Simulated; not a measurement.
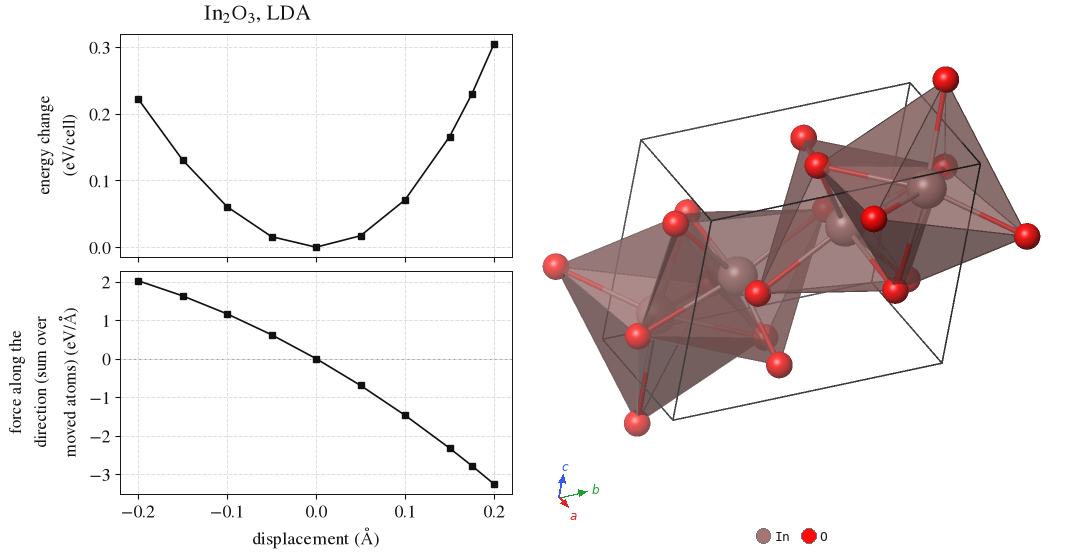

Figure. Energy change and force along the direction (sum over moved atoms) against displacement for In₂O₃, space group R-3c (No. 167). The cell is drawn beside the plot.

The energy rises on both sides of the starting structure, which is therefore the lowest of these points. The energy change is 0.2224 eV/cell at displacement −0.200 Å and 0.3047 eV/cell at 0.200 Å; the lowest computed point is at displacement 0.000 Å (0.0000 eV/cell), and no other minimum shows. The force along the direction (sum over moved atoms) falls from 2.02 eV/Å at displacement −0.200 Å to −3.26 eV/Å at 0.200 Å, and changes sign near 0.000 Å. The harmonic force constant k (E = k x²/2 near the start) is 13.2 eV/Å².

How it was computed, with an electronic-structure code: one atom of a crystal moved along a line, all else fixed, by plane-wave density functional theory with PAW datasets, free energies less that of the undisturbed cell; scalar-relativistic. Level: LDA, no spin polarisation.

- wave cutoff: 420 eV
- k mesh: 6×6×6
- occupations: Gaussian
- smearing width: 0.05 eV
- k shift: (0, 0, 0) (mesh steps)
- start: relaxed
- moved atom: 1
- direction: (0, 0, −1) (Cartesian unit vector)

Starting cell:
```xyz
10
Lattice="2.7309 1.5767 4.7907 -2.7309 1.5767 4.7907 0.0000 -3.1534 4.7907" Properties=species:S:1:pos:R:3 pbc="T T T"
In    0.0000    0.0000    5.1406
In    0.0000    0.0000    2.0455
In    0.0000    0.0000    9.2315
In    0.0000    0.0000   12.3267
O    -1.1168    1.5767    8.3838
O    -0.8071   -1.7555    8.3838
O     1.9238    0.1788    8.3838
O     1.1168   -1.5767    5.9884
O     0.8071    1.7555    5.9884
O    -1.9238   -0.1788    5.9884
```

Cost: 10 of the runs behind this (LDA single point; inputs of 10 atoms) needed 24 to 34 s of wall time each (median 26 s), on 2 threads of Intel Xeon at 2.5 GHz (Skylake/Cascade Lake). Launch command: `dft run input.yaml --threads 2 --pin off --max-ram 5120MiB --backend cpu --events-out ev --progress --plain --runs-dir out`. The hosts were shared, and the program was a development build.
